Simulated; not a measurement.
Single-point calculation, with input and output: Pt

Pt (1 atom in the cell), computed with DFT PBE, scalar-relativistic, plane waves, PAW, no spin polarisation.

The structure derives from an entry of the Crystallography Open Database. It belongs to a series of runs on one base structure; here: volume × 1.03. Figures and captions count atoms from 1; the log counts them from 0 in places.

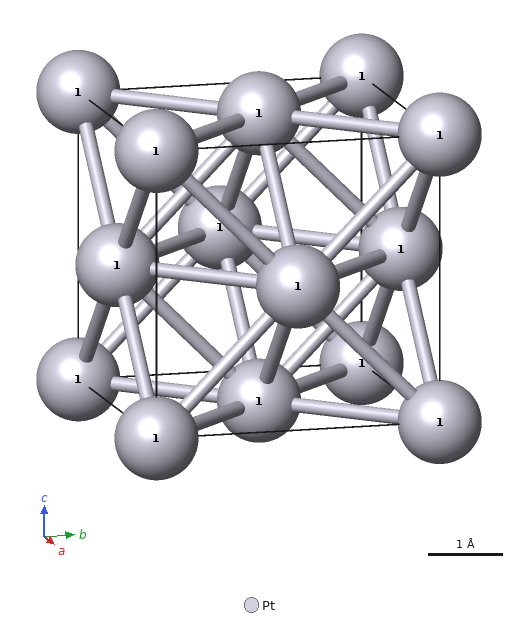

**Figure 1.** The input geometry (ball-and-stick view of the cell 4 times as large as that of the calculation, set on its symmetry axes, seen slightly off an axis; atoms are numbered from 1 in the order of the input). An atom can appear more than once, as a periodic image. Near neighbours in the periodic cell (some may lie outside the picture): Pt has 12 Pt at 2.84 Å.

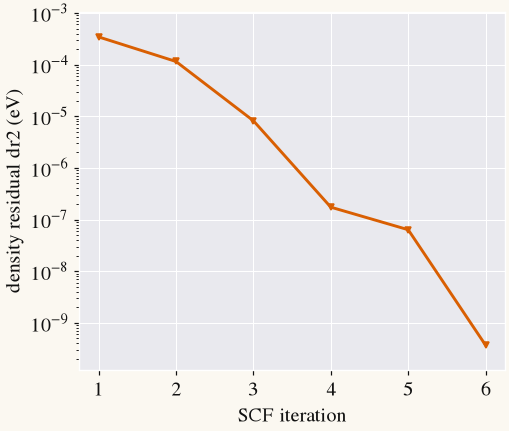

**Figure 2.** Convergence of the self-consistent field: density residual dr2 against the SCF iteration. The residual falls at every step.

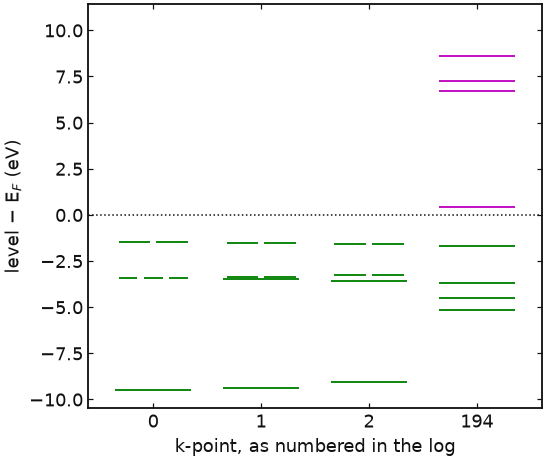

**Figure 3.** Kohn–Sham levels near the Fermi level (dotted) at the few k-points that the log prints; levels within 0.02 eV of each other stand side by side. The system is metallic on the full mesh.

The input and output of the run follow.

The input:
```yaml
crystal:
  lattice:
    - [0.0, 2.0047122879, 2.0047122879]
    - [2.0047122879, 0.0, 2.0047122879]
    - [2.0047122879, 2.0047122879, 0.0]
  atoms:
    - { symbol: Pt, position: [0.0, 0.0, 0.0] }
basis:
  ecutwfc: 420
kpoints:
  mp_grid: { grid: [18, 18, 18] }
hamiltonian:
  xc: pbe
scf:
  occupations: { method: gaussian, width: 0.1 }
output:
  forces: true
  stress: true
  eigenvalues: true
```

Launched with:
```bash
dft run input.yaml --threads 1 --pin off --max-ram 2560MiB --backend cpu --events-out ev --progress --plain --runs-dir out
```

The program's output:
```
Engine: dft, aarch64-unknown-linux-gnu
Pseudopotentials: kind: paw
Pseudopotential: Pt, paw, valence charge 18, recommended cutoff 420 eV (normal), Pt.paw
Functional definition: PBE
  parameter kappa = 0.804
  parameter beta = 0.06672455060314922
  exchange = pbe_x(kappa = kappa, mu = beta*pi^2/3)
  correlation = pbe_c(beta = beta)
Crystal: 1 atoms, lattice volume = 16.113 Å³
Basis set: ecut = 420 eV, 331 PW (Γ), exchange–correlation on 40×40×40 points (8 copies of the dense FFT grid, shifted against one another)
Bands: 13, of which v1, the nominal top of the filled ones, is band 9 counted from 1 (8 counted from 0)
Symmetry: 48 space group operations
Space group: Fm-3m (ITA 225), of the structure as read, at distance tolerance 2.5e-5 Å
k-points: 195 of 5832
Non-local potential: Pt, projectors of the file, l = 0: 3, l = 1: 2, l = 2: 2, l = 3: 1
PAW form: soft (Blöchl's): semilocal exchange-correlation on the pseudo side does not see the compensation charge
PAW one-centre angular grid: Pt, 590 points (default); XC on 64 Gauss nodes
Initial density: superposition of atomic densities (neutral atoms: chi_scale 0, normalization atom), corrected by the library's trained network
Initial wavefunctions: pseudopotential atomic-orbital guess
Functional: x = pbe(κ = 0.804, μ = 0.2195149727645171), c = pbe(β = 0.06672455060314922)
SCF iter   1: F=—  HF=-12523.005661 eV  |F-HF|=—  |Δ(HF+E_count)|=         —  Δρ=3.47e-3  dr2=3.44e-4  ethr=1.77e-3  ⟨swp⟩=5.0  Hψ=13725  notcnv=0
preconditioner: auto → none  [metal: Δε(μ)=0.003 eV  Ē_g=13.485 eV  σ=0.100 eV  W_gap=0.02  n_scr=8 (ndim 8)  ℏωp=29.3 eV  f_vac=0.000  D(μ)=2.35/eV (n_scr^D=26)  sad-step TF]
SCF iter   2: F=—  HF=-12523.006007 eV  |F-HF|=—  |Δ(HF+E_count)|=   3.46e-4  Δρ=1.91e-3  dr2=1.15e-4  ethr=1.91e-6  ⟨swp⟩=2.4  Hψ=5313  notcnv=0
SCF iter   3: F=—  HF=-12523.006161 eV  |F-HF|=—  |Δ(HF+E_count)|=   1.54e-4  Δρ=2.36e-4  dr2=8.19e-6  ethr=6.40e-7  ⟨swp⟩=2.0  Hψ=3527  notcnv=0
SCF iter   4: F=—  HF=-12523.006158 eV  |F-HF|=—  |Δ(HF+E_count)|=   3.56e-6  Δρ=6.73e-5  dr2=1.74e-7  ethr=4.55e-8  ⟨swp⟩=2.1  Hψ=3490  notcnv=0
iter 5 did not close the SCF: its close was put off for the readings that it lacked (scf_convergence_deferred on its scf_iter line)
SCF iter   5: F=-12523.006158 eV  HF=-12523.006158 eV  |F-HF|=1.79e-8  |Δ(HF+E_count)|=   2.26e-7  Δρ=2.53e-5  dr2=6.37e-8  ethr=9.66e-10  ⟨swp⟩=2.0  Hψ=4331  notcnv=0
SCF iter   6: F=-12523.006158 eV  HF=-12523.006158 eV  |F-HF|=1.16e-10  |Δ(HF+E_count)|=   1.41e-9  Δρ=2.49e-6  dr2=3.70e-10  ethr=3.54e-10  ⟨swp⟩=2.1  Hψ=8284  notcnv=0
SCF 1 converged in 6 iterations: F = -12523.006158 eV  dr2 = 3.70e-10
  greatest PAW one-centre occupation: 1.000 electrons in one spin orbital (limit 2), on the Pt atom at site 0 (counted from 0), in its partial waves of l = 0
SCF converged after 6 iterations
Free energy (F): -12523.006158 eV
Harris-Foulkes:  -12523.006158 eV  (|F-HF|=1.16e-10)
Internal energy: -12522.994416 eV  (E = F + TS)
E sigma→0 (E₀):  -12523.000287 eV
Entropy (-TS):   -0.011742 eV (-11.742 meV/atom)
Fermi energy:    21.414742 eV
--- Per-component energies (eV) ---
  E_band       = -158.620852
  E_kinetic    = 635.991170
  E_local      = -1548.318319  (includes V_loc(G=0)·N_el)
  E_nonlocal   = 199.841381
  E_hartree    = 572.017186
  E_xc         = -261.167021
  E_vxc        = -302.010039  (∫ρ·V_xc dr)
  E_paw        = -9453.818413  (= ΣΔE_a)
  E_vpaw       = -288.158947  (= ΣTr[D̂ρ^β])
  E_aug_tail   = 0.000222  (compensation charges beyond the density's cutoff)
  E_ewald      = -2667.540622
  E_smearing   = -0.011742  (= −TS)
  E_closure    = 0.000000  (closes the sum)
  Σ components = -12523.006158   (vs F -12523.006158, Δ=0.00e0)
--- Forces (eV/Å), atoms counted from 1 ---
  atom   1  Pt     0.00000000     0.00000000     0.00000000
  max |Σ_I F_I| component: 1.75e-32 eV/Å
--- Stress (GPa, compression-positive) ---
       -6.766287      -0.000000       0.000000
        0.000000      -6.766287      -0.000000
       -0.000000      -0.000000      -6.766287
  P = ⅓ Tr σ = -6.7663 GPa (-67.663 kbar)
--- Band table (eV; the first three rows and the last of 195) ---
  k-point 0: bands = ["-76.8585", "-30.8901", "-30.8901", "-30.8901", "11.9026", "18.0008", "18.0008", "18.0008", "19.9376", "19.9376", "36.1836", "40.7600", "40.7600"]
  k-point 1: bands = ["-76.8577", "-30.9014", "-30.8917", "-30.8917", "12.0197", "17.9514", "18.0462", "18.0462", "19.9133", "19.9133", "36.3548", "40.0971", "40.9283"]
  k-point 2: bands = ["-76.8557", "-30.9339", "-30.8965", "-30.8965", "12.3611", "17.8243", "18.1651", "18.1651", "19.8618", "19.8618", "36.8134", "38.7039", "41.4154"]
  k-point 194: bands = ["-76.8267", "-31.1538", "-31.1174", "-31.0325", "16.2628", "16.9258", "17.7399", "19.7034", "21.8460", "28.1157", "28.6729", "30.0191", "32.9018"]
```

Summary:

- outcome: converged
- space group (tolerance 0.01 Å): Fm-3m (225)
- electrons treated: 18
- free energy: −12523.0062 eV
- Fermi energy: 21.415 eV
- gap on the k-point mesh: none (metallic)
- pressure: −6.77 GPa
- largest force (length of the vector): under 0.001 eV/Å
- hardware: 1 thread of Arm Neoverse V1, 24 GiB of memory available, shared host
- wall time: 2.1 s
- peak memory: 0.29 GiB

Notes:

Spin–orbit coupling is left out, which matters for Pt. The cell is under a tension of 6.8 GPa at this level, so it is not at its volume of zero pressure.
